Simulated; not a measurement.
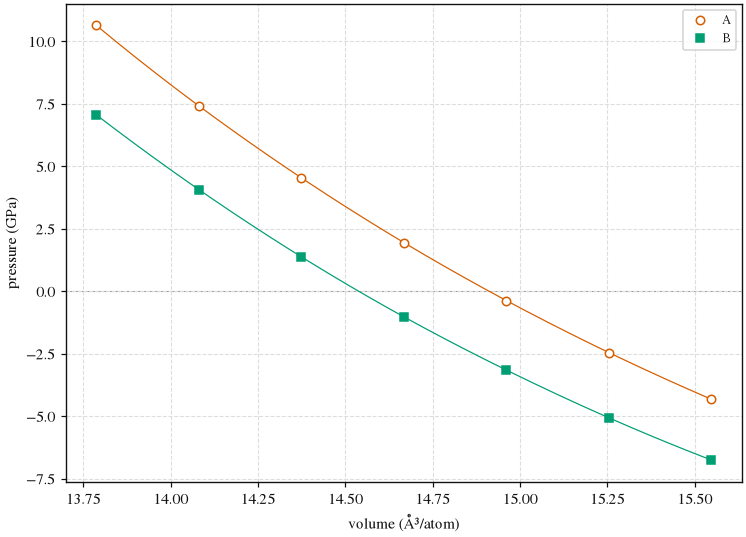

The picture above shows the pressure against volume, with one curve for each functional, for Si (space group P6/mmm). The labels are replaced by letters. In alphabetical order the cases are: LDA; r2SCAN.

Calculation: plane-wave DFT, no spin polarisation; energies at scaled volumes of the given cell, shape and fractions fixed, counted from the fit's minimum, third-order Birch-Murnaghan fit. All runs: no spin polarisation.

- k mesh: 12×12×11
- occupations: Fermi–Dirac
- smearing width: 0.05 eV
- potentials: built-in PAW

Which letter stands for which functional?

A: r2SCAN; B: LDA.

Keep in mind: the atomic fractions, and in a volume scan the shape, are frozen while scaling, which makes layered, chain and framework solids too stiff.

Cost: 16 timed runs behind this took 0.64 to 10 s of wall time each (median 1.2 s), on 1 to 2 threads of Intel Xeon Platinum 8259CL (Skylake/Cascade Lake) or Intel Xeon at 2.3 GHz. The hosts were shared, and the program was a development build.
